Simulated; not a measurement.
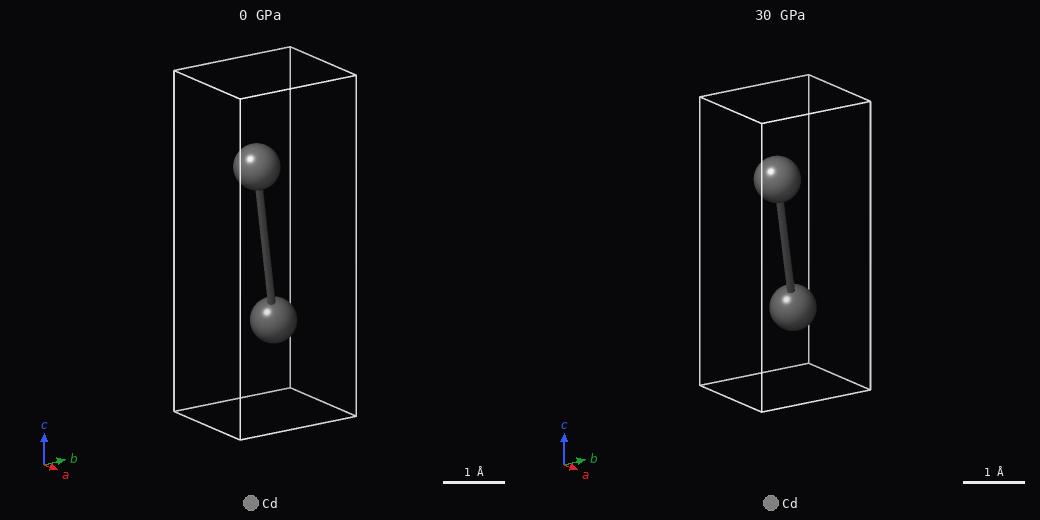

Cd, hexagonal close-packed (Mg type), space group P6₃/mmc (No. 194), relaxed (cell and atoms) under a series of hydrostatic pressures; the conventional cell is drawn at the lowest and the highest, to one scale (sticks follow a distance rule). The start was a structure as deposited in the Crystallography Open Database.

Alike in all runs: unnamed code; functional PBE; potentials built-in PAW; cutoff 420 eV; k mesh 10 × 10 × 5 on the run's cell of 2 atoms; occupations fermi-dirac, width 0.05 eV; no spin polarisation; no spin-orbit coupling.

| pressure (GPa) | volume (Å³/atom) | a (Å) | c (Å) |
| --- | --- | --- | --- |
| 0.0 | 22.721 | 3.038 | 5.687 |
| 2.0 | 21.830 | 3.005 | 5.582 |
| 5.0 | ? | ? | ? |
| 10.0 | 19.567 | 2.922 | 5.294 |
| 20.0 | 17.898 | 2.874 | 5.003 |
| 30.0 | 16.828 | 2.842 | 4.813 |

Question: Fit a third-order Birch-Murnaghan equation to the rows given and use it to fill in the volume that is left out.

Answer: The fit gives V0 = 22.73 Å³/atom, B0 = 44 GPa and B0′ = 5.5, which puts the volume at 5.0 GPa at 20.79 Å³/atom. The run gave volume 20.793 Å³/atom; a 2.967 Å; c 5.454 Å.

Question: Which axis yields most up to 30 GPa?

Answer: The c axis: a −6.5 %, c −15.4 %, against −25.9 % in volume.

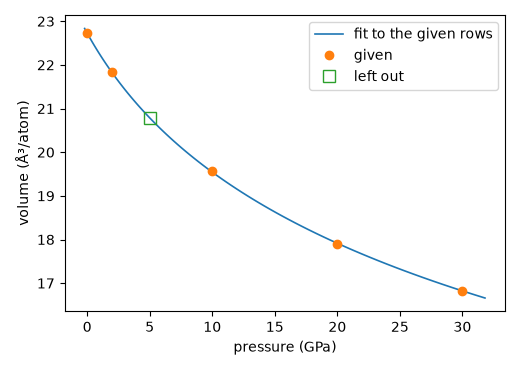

Volume against pressure, with the fit. The structure was kept in its own symmetry, so a change to another phase within this range wouldn't be seen.

Caveat: the plane-wave basis is chosen anew once the cell has moved, so the energies of steps on either side of that aren't comparable.

Cost: 6 timed runs behind this (PBE cell relaxation; inputs of 2 atoms) took 4.5 to 11 s of wall time each (median 6.1 s), on 2 threads of Arm Neoverse V1. Launch command: `dft run input.yaml --threads 2 --pin off --max-ram 5632MiB --backend cpu --events-out ev --progress --plain --runs-dir out`. The hosts were shared, and the program was a development build.
